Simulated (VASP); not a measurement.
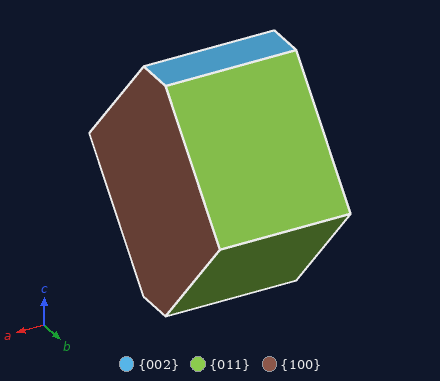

TiSi, space group Amm2 (No. 38), a = 3.799 Å, b = 3.613 Å, c = 4.279 Å, α = 90.00°, β = 90.00°, γ = 90.00°. BFDH (Bravais–Friedel–Donnay–Harker) growth shape, computed from the cell and space group alone: each face lies at a distance from the centre proportional to 1/d(hkl), with d taken for the first order that the space group does not extinguish. It ignores bonding, solvent and kinetics. Source: a cell listed in the Materials Project, as set up for an electronic-structure calculation. Forms under 0.4 % of the area are left out. Forms are taken in the Laue class: a face and its opposite count as one form.

How many faces does the whole crystal have, by form?

Answer. 8 faces: 4 of {011}, 2 of {100} and 2 of {002}.

List the forms with their spacings and shares.

Answer.
| form | faces | d (Å) | share of area (%) |
| --- | --- | --- | --- |
| {011} | 4 | 2.761 | 51.7 |
| {100} | 2 | 3.799 | 41.6 |
| {002} | 2 | 2.139 | 6.7 |

Time and hardware: the PBE single point behind this (2 atoms in its input) needed 20 s of wall time on one MPI rank of Intel Xeon 6975P-C (Granite Rapids). The command was `mpirun -np 1 vasp_std > vasp.out`. The host was shared with other jobs, which can slow a run.
